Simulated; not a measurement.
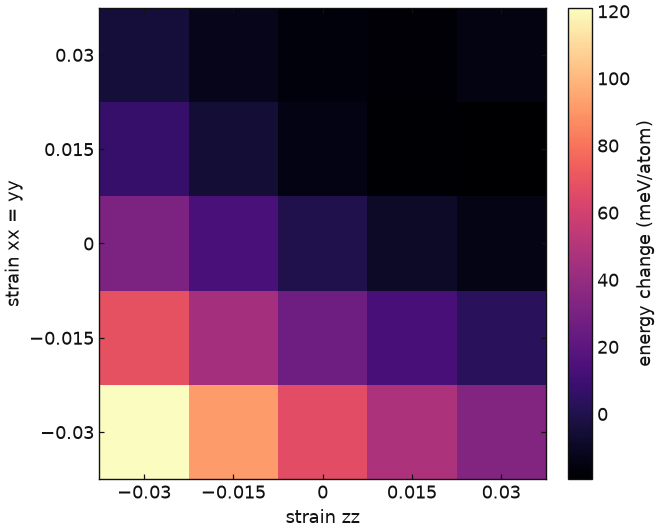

The plot gives the computed map of the energy change over strain zz and strain xx = yy.

Method: biaxial strain in the xy plane and strain along z of a crystal, fractional coordinates fixed, by plane-wave density functional theory with PAW datasets, free energies less that of the undisturbed cell, pressure positive in compression. Level: r2SCAN, no spin polarisation.

> For which of these solids was it computed?
A. CsCdCl₃, Pm-3m (No. 221), 28.1 Å³/atom
B. Bi₂TeSe₂, R-3m (No. 166), 29.4 Å³/atom
C. PbF₂, Fm-3m (No. 225), 17.5 Å³/atom

B, Bi₂TeSe₂: energy change from −19 meV/atom to 121 meV/atom. The others give: PbF₂, energy change from 0.00 meV/atom to 36.28 meV/atom; CsCdCl₃, energy change from −3.25 meV/atom to 52.86 meV/atom.

For Bi₂TeSe₂, limits of the calculation: reference crystal is not relaxed.

For CsCdCl₃, limits of the calculation: reference crystal is not relaxed.

For PbF₂, limits of the calculation: reference crystal is not relaxed.

Cost: 73 of the runs behind this (r2SCAN single point; inputs of 3 to 5 atoms) took 4.9 to 48 s of wall time each (median 26 s), on one thread of Arm Neoverse V1. The hosts were shared with other jobs. The program was a development build.
